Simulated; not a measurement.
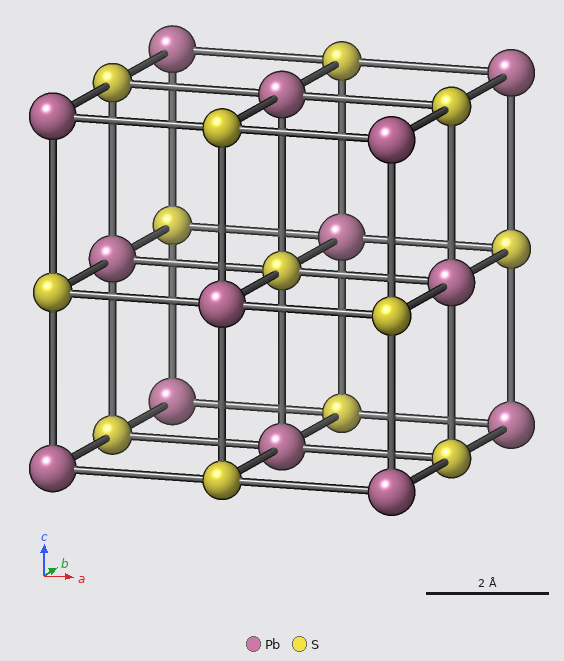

Phonons of a crystal of PbS, space group Fm-3m (No. 225), at the zone centre. The picture is a ball-and-stick view of the conventional cell (4 times the calculation's cell), seen slightly off an axis. Lengths and directions refer to the drawn axes.

Method: DFT PBEsol, scalar-relativistic, plane waves, PAW. Set-up: plane-wave cutoff 420 eV; k-point mesh 10 × 10 × 10; occupations gaussian; smearing width 0.01 eV; no spin polarisation.

Frequencies are those without the non-analytic (LO–TO) term.

Question: List the optical modes.

Answer: The calculation's cell holds 2 atoms, so there are 3 optical modes, in 1 level. The optical modes span T₁u. No level is unstable.

| level | symmetry | frequency (cm⁻¹) | activity |
| --- | --- | --- | --- |
| 1 | T₁u | 64 | infrared-active |

The displacement patterns (one member of each degenerate set):

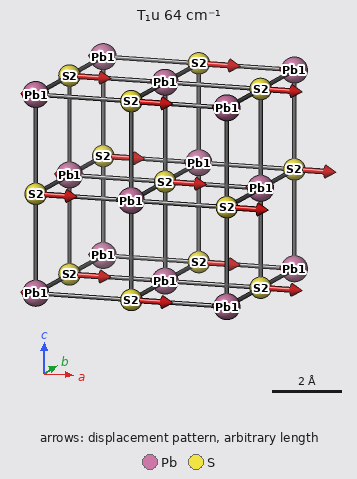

Cost: the PBEsol phonon run behind this took 20 s on one thread of Arm Neoverse V1, with a peak memory of 0.53 GiB. Launch command: `dft run input.yaml --threads 1 --pin off --max-ram 4096MiB --backend cpu --events-out ev --progress --plain --runs-dir out`. The host was shared, and the program was a development build.
